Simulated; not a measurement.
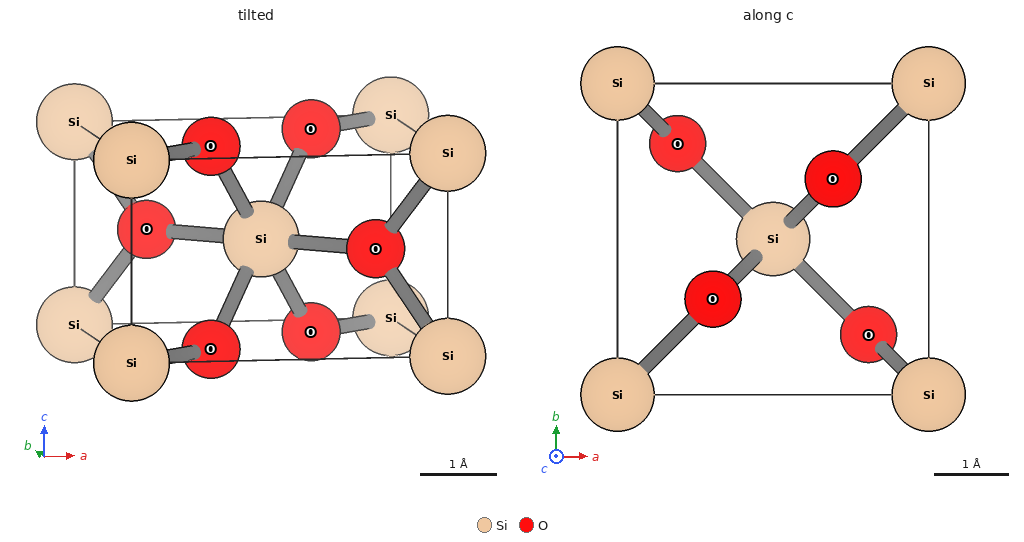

SiO₂, rutile, space group P4₂/mnm (No. 136), a = 4.233 Å, b = 4.233 Å, c = 2.693 Å, α = 90.00°, β = 90.00°, γ = 90.00°. The structure above is drawn in ball-and-stick style and viewed slightly off an axis and along the c axis. The wireframe shows the conventional unit cell. This one geometry was run with six functionals. The cell is a structure listed in the Materials Project. It needn't be the stable form of this composition.

Alike in all runs: unnamed code; potentials built-in PAW; cutoff 420 eV; k mesh 6 × 6 × 10 on the run's cell of 6 atoms; occupations fermi-dirac, width 0.05 eV; no spin polarisation; no spin-orbit coupling.

| level | pressure (GPa) | gap (eV) |
| --- | --- | --- |
| RPBE | 5.4 | 5.11 |
| LDA | -14.1 | 5.01 |
| PBEsol | ? | ? |
| PBE | -0.1 | 5.03 |
| revPBE | 4.0 | 5.09 |
| BLYP | 5.0 | 5.18 |

> What does PBEsol give?

Pressure -6.7 GPa; gap 4.98 eV. That is between LDA and PBE in pressure.

> Order the levels by the equilibrium volume that these pressures point to, smallest first.

LDA (-14.1 GPa), PBEsol (-6.7 GPa), PBE (-0.1 GPa), revPBE (4.0 GPa), BLYP (5.0 GPa), RPBE (5.4 GPa). A higher pressure at one volume points to a larger equilibrium volume, as long as the bulk moduli are alike; rows a few tenths of a GPa apart can't be told apart.

Gaps are the least found among the computed k-points, which can miss the band edges.

Notes on single rows: RPBE and revPBE: the pressure holds a Pulay correction of +0.9 GPa for the finite cutoff; LDA: the pressure holds a Pulay correction of +1.4 GPa for the finite cutoff; PBEsol: the pressure holds a Pulay correction of +1.1 GPa for the finite cutoff; PBE: the pressure holds a Pulay correction of +1.0 GPa for the finite cutoff; BLYP: the pressure holds a Pulay correction of +1.3 GPa for the finite cutoff.

Caveat: semilocal functionals give gaps below the measured ones.

Cost: 6 timed runs behind this (inputs of 6 atoms) took 6.8 to 8.8 s of wall time each (median 8.1 s), on 2 threads of Intel Xeon Platinum 8488C (Sapphire Rapids). Launch command: `dft run input.yaml --threads 2 --pin off --max-ram 5632MiB --backend cpu --events-out ev --progress --plain --runs-dir out`. The hosts were shared, so the times are rough. The program was a development build.
